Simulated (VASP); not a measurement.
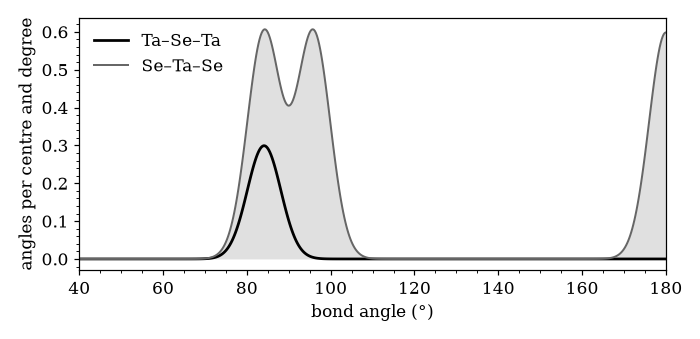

Bond-angle distributions computed from the structure of TaSe2; each angle is a Gaussian of σ = 4.0°. Bonds counted: Se–Ta up to 3.35 Å. Structure used: the geometry relaxed with VASP 6.6.1, VASP Kohn-Sham DFT of a periodic cell, PW91, VASP PAW PBE potentials, recommended.

Question: Where do the angles cluster?

Answer: Ta–Se–Ta: 84° (3 per centre)
Se–Ta–Se: 84° (6 per centre); 96° (6 per centre); 180° (3 per centre)

Question: What coordination geometry do the angles point to, counting the bonds named above alone?

Answer: Ta has 6 Se neighbours in an octahedral arrangement (distorted).

The structure has space group P-3m1 (No. 164); other forms of this composition would give other results.

Timing: the PW91 cell relaxation behind this (3 atoms in its input) needed 7.4 min on one MPI rank of Intel Xeon Platinum 8488C (Sapphire Rapids). Command: `mpirun -np 1 vasp_std > vasp.out`. The host was shared with other jobs, which can slow a run.
